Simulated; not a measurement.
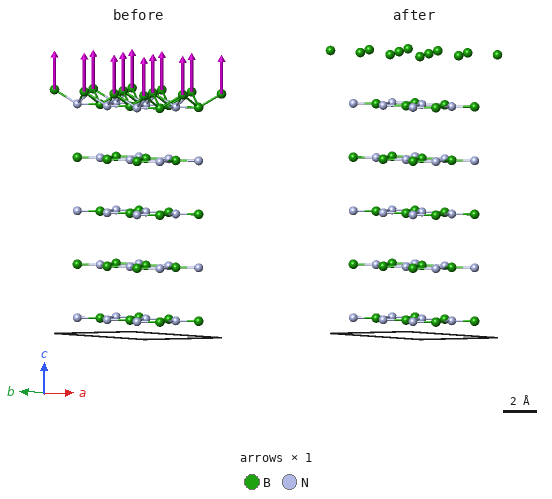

The structure of a slab of composition B6N5 (cut from the P6_3/mmc phase) before (left) and after (right) a constrained relaxation, at one scale. The purple arrows give the displacements, at their true length.

The picture is a ball-and-stick view of the 2 × 3 repeat of the cell, outlined in the plane, without the vacuum, seen from a free direction.

Case: B put at a hollow B-N site. The slab is the (0 0 1) face of BN with B on it. 4 atoms are held fixed.

The calculation used DFT PBE+D3(BJ), scalar-relativistic, plane waves, PAW. Set-up: plane-wave cutoff 420 eV; k-point mesh 12 × 12 × 1; occupations gaussian; smearing width 0.05 eV; collinear spin; dipole correction; atoms relaxed in a fixed cell; force threshold 0.03 eV/Å; at most 70 steps.

**Summarise the run.**

The largest move is that of a B atom, 2.42 Å along the normal (+c). Largest moves by element: B 2.42 Å, N 0.03 Å. The cell doesn't change. Some distances before and after: B–N 1.683 → 3.557 Å, B–B 1.683 → 3.554 Å. Near contacts open: B–B (1.68 → 3.55 Å), B–N (1.68 → 3.56 Å). After 15 accepted moves (16 points after the start) the energy has fallen by 7.248 eV per cell of the calculation. Largest force component: 7.6 eV/Å at the start, 0.02 eV/Å at the end. The line search rejected the trial step at point 15 of the run, counted from 0. The program noted that the starting moments weren't kept. The run took 11 min on 1 thread of Arm Neoverse V2, on a shared host, peak memory 0.45 GiB.

Limits of the set-up: the periodic images lie only 2.5 Å apart, so the values are limited by the cell's size.
